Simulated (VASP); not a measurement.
## Electronic structure of Mo₂N in real space

```yaml
crystal:
  lattice:
    - [2.88156, 0.00000, 0.00000]
    - [1.44078, 2.49551, 0.00000]
    - [1.44078, 0.83184, 5.00210]
  atoms:
    - { symbol: Mo, position: [0.24240, 0.24594, 0.26965] }
    - { symbol: Mo, position: [0.76795, 0.73885, 0.72982] }
    - { symbol: N, position: [0.01200, 0.99445, 0.00363] }
```

Space group P1; a structure from a database of computed crystals, not necessarily the ambient phase; changed on purpose from its base cell (atoms moved at random by about 0.05 A); not relaxed (largest force 0.4 eV/Å); computed pressure about −6 GPa in this cell.

Theory: VASP 6.6.1, Kohn-Sham DFT of a periodic cell, PBEsol, VASP PAW PBE potentials, recommended.

Core electrons are frozen (PAW), and the valence fields are smoothed inside the atomic spheres.

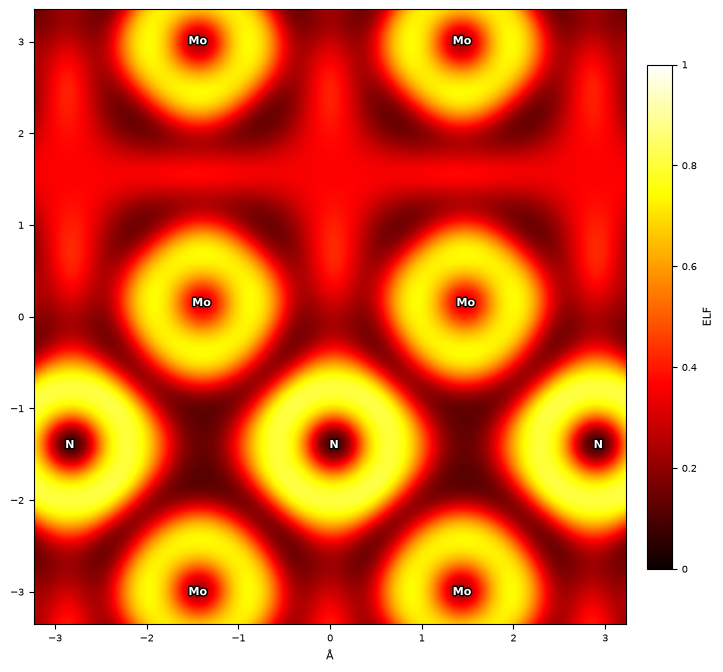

Figure 1. Electron localisation function on the (101̄) plane of the conventional cell.

Question: Read the bonding off the picture.

Answer: The section cuts through Mo and N sites.
Mo–N (2.12 Å): the ELF peaks at about 0.80 in the valence shell of N, 0.6 Å from its nucleus, and drops to about 0.20 between the two atoms.
Mo–N (2.13 Å): the ELF peaks at about 0.80 in the valence shell of N, 0.6 Å from its nucleus, and drops to about 0.20 between the two atoms.
Mo–Mo (2.86 Å): the ELF is about 0.35 at the midpoint.
The features right at Mo lie inside the PAW spheres, where the map follows smoothed inner orbitals and isn't to be read closely.

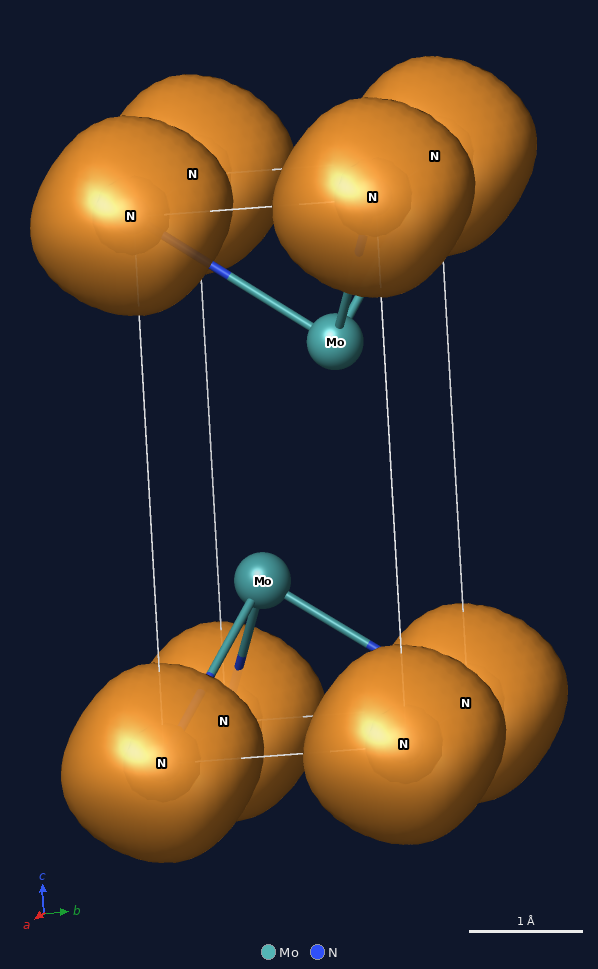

Figure 2. Isosurface of the electron localisation function at 0.6 (orange), seen slightly off an axis. Core shells and regions of very low density are left out. Sticks mark near contacts.

Question: Identify the bonds, lone pairs and shells in this picture.

Answer: The ELF exceeds this value in one region wrapped around N (its valence shell), counted in one cell of 3 atoms. Regions shared between cells count once. Along the contacts the grid gives the following. Mo–Mo (2.81 Å): the ELF is about 0.40 at the midpoint.

Timing: the PBEsol single point behind this (3 atoms in its input) took 8.6 min on one MPI rank of Intel Xeon 6975P-C (Granite Rapids). Command: `mpirun -np 1 vasp_std > vasp.out`. The host was shared with other jobs, which can slow a run.
